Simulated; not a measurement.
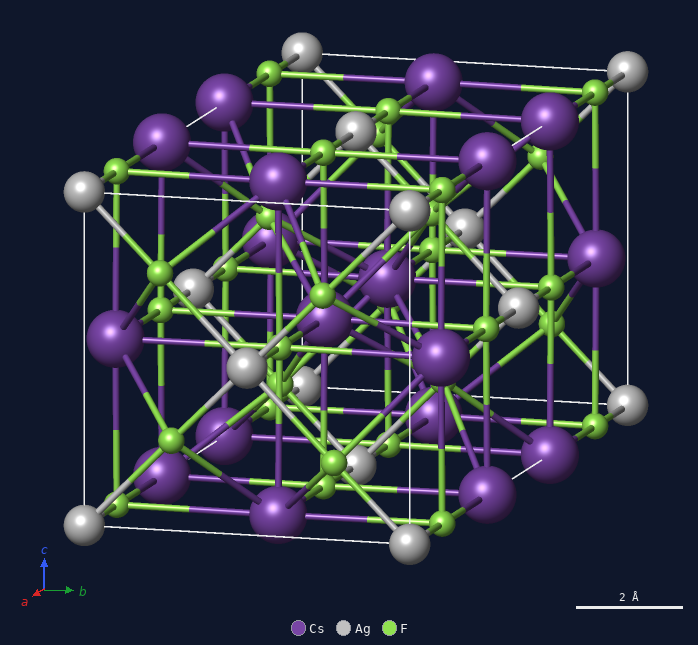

The figure gives a ball-and-stick picture of the atoms, viewed slightly off an axis. The wireframe shows the conventional unit cell.

Bond cut-offs: Ag–F up to 2.63 Å, Cs–F up to 3.79 Å (cut-off distances).

The composition is Cs₂AgF₄.

What are the neighbours of Cs?

Answer. Each Cs has nine F at about 3.0 to 3.2 Å.

How far does the bonding extend?

Answer. With all bonds counted the structure is a three-dimensional framework. Leaving out the bonds to Cs, what remains is AgF4 layers parallel to (100).

Provenance: a structure listed in the Materials Project. Earlier steps of the study, as a rule a relaxation of our own, may have changed the cell and positions, so they can lie some per cent off the listed ones. It went into a calculation with the program.

The PBE single point behind this (14 atoms in its input) took 28 s of wall time on one thread of Arm Neoverse V2, with a peak memory of 0.74 GiB. The host was shared with other jobs. The program was a development build.
